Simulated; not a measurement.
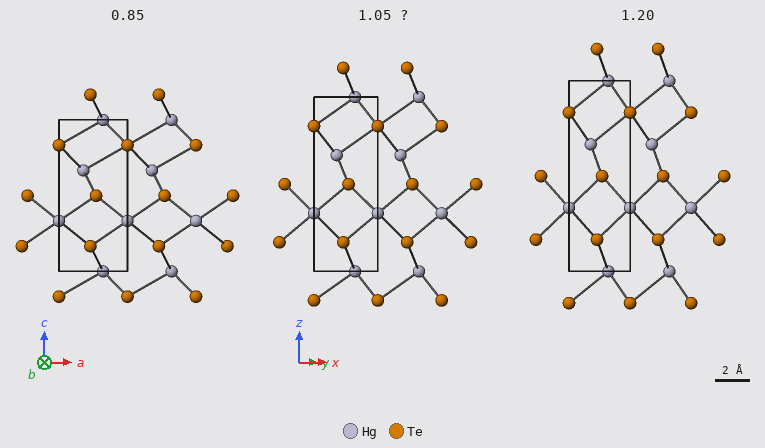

Crystalline HgTe (P3_221): the ratio of the cell's length along z to its lengths across, counted as 1 for the reference, is changed at fixed volume (a c/a path), with the atoms kept at their fractional coordinates. x, y and z are the Cartesian axes of the input. Style: ball-and-stick. Shown: the cell of the calculation, repeated 2 × 2 × 1 with one cell outlined, along the b axis.

Theory: DFT PBEsol, scalar-relativistic, plane waves, PAW. (plane-wave cutoff 420 eV; k-point mesh 12 × 12 × 4; occupations gaussian; smearing width 0.03 eV; no spin polarisation). Energies (free energies at the smearing named) are counted from the relaxed crystal.

| axial ratio over its reference value | ΔE (meV/atom) |
| --- | --- |
| 0.85 | 35.3 |
| 0.92 | 9.9 |
| 0.96 | 2.4 |
| 1.00 | 0.0 |
| 1.05 | ? |
| 1.10 | 15.5 |
| 1.20 | 58.9 |

Question: Fill in the missing row.

Answer: A straight line between the two neighbours gives 7.8 meV/atom. A cubic through the four nearest rows (0.96, 1.00, 1.10, 1.20) gives, with Lagrange weights, (−0.2790)(2.4) + (0.8437)(0.0) + (0.4821)(15.5) + (−0.0469)(58.9) = 4.0 meV/atom. The calculation gives 4.0 meV/atom, so the cubic is right to the digits shown and the straight line 3.8 meV/atom too high, as the curve bends upwards here.

The whole profile:

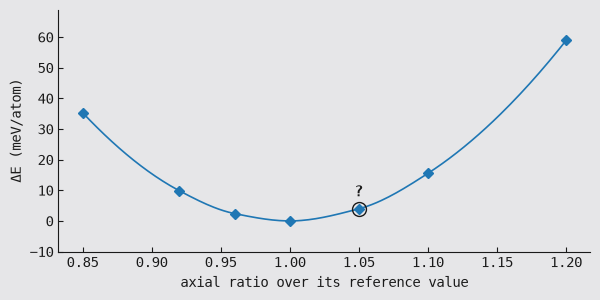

Cost: 7 of the runs behind this (PBEsol single point; inputs of 6 atoms) needed 34 to 52 s of wall time each (median 37 s), on one thread of Intel Xeon 6975P-C (Granite Rapids). Launch command: `dft run input.yaml --threads 1 --pin off --max-ram 2560MiB --backend cpu --events-out ev --progress --plain --runs-dir out`. The hosts were shared, so the times are rough. The program was a development build.
